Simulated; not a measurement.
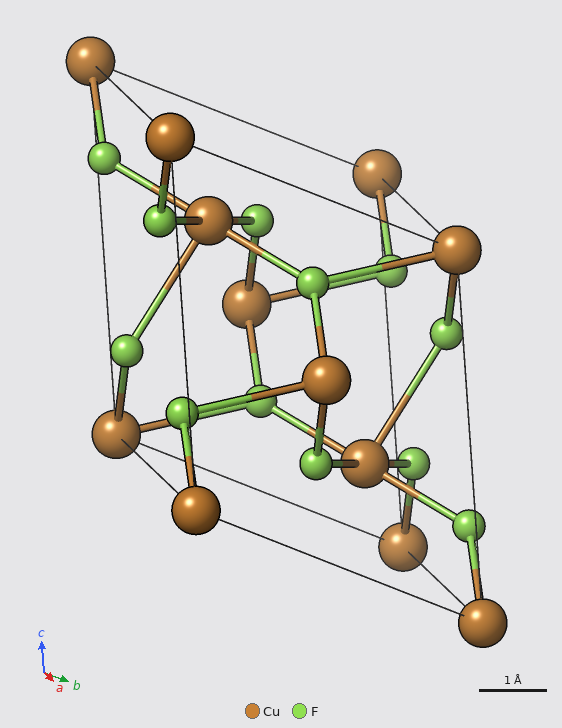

A ball-and-stick rendering, viewed slightly off an axis. The wireframe shows the cell (the run's own, in a reduced setting).

```cif
data_structure
_symmetry_space_group_name_H-M 'P 1'
_symmetry_Int_Tables_number 1
_cell_length_a 5.3294
_cell_length_b 5.6098
_cell_length_c 5.6098
_cell_angle_alpha 107.646
_cell_angle_beta 107.931
_cell_angle_gamma 107.931
_cell_volume 136.36
loop_
_atom_site_label
_atom_site_type_symbol
_atom_site_fract_x
_atom_site_fract_y
_atom_site_fract_z
_atom_site_occupancy
Cu1 Cu 0.00000 0.00000 0.00000 1
Cu2 Cu 0.00000 0.50000 0.50000 1
Cu3 Cu 0.50000 0.75000 0.25000 1
Cu4 Cu 0.50000 0.25000 0.75000 1
F1 F 0.30000 0.97800 0.27800 1
F2 F 0.30000 0.47800 0.77800 1
F3 F 0.20000 0.47200 0.27200 1
F4 F 0.20000 0.97200 0.77200 1
F5 F 0.70000 0.52200 0.22200 1
F6 F 0.70000 0.02200 0.72200 1
F7 F 0.80000 0.02800 0.22800 1
F8 F 0.80000 0.52800 0.72800 1
```

The calculation used an electronic-structure code, DFT, PAW plane waves, PBE, with wavefunction cutoff 420 eV, k-points about 0.36 Å⁻¹ apart, Gaussian smearing of 0.11 eV, collinear spins.

### What moments result, and how are they ordered?

In the lowest state found: antiferromagnetic (within this cell). Site moments: 2 Cu +0.6 μB and 2 Cu −0.6 μB. The net spin moment of the whole cell is 0.0 μB.

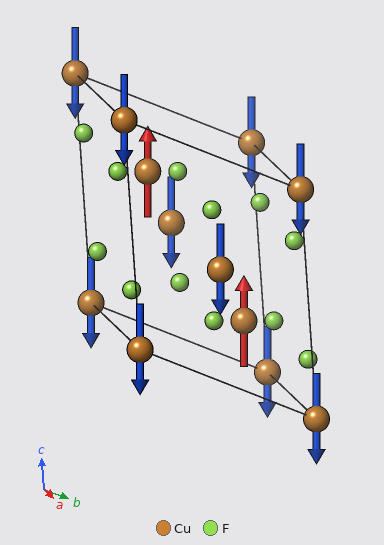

Arrows are the site magnetic moments above 0.25 μB (those induced on non-metal atoms are left out); longer means larger, and red and blue are up and down (without spin-orbit coupling the axis itself is arbitrary).

The picture shows a structure as deposited in the Crystallography Open Database, scaled to 99.2 % of the listed volume; the geometry isn't optimised. It was run through an electronic-structure code as a DFT input.

At this level of theory the cell isn't at rest (compressed, at 6 GPa), so its distances can differ from those at equilibrium, the more so the softer the solid, and its magnetic state may change on relaxation.

Cost: the run behind this (12 atoms in its input) needed 1.9 min of wall time on 2 threads (processor not recorded). The program was a development build.
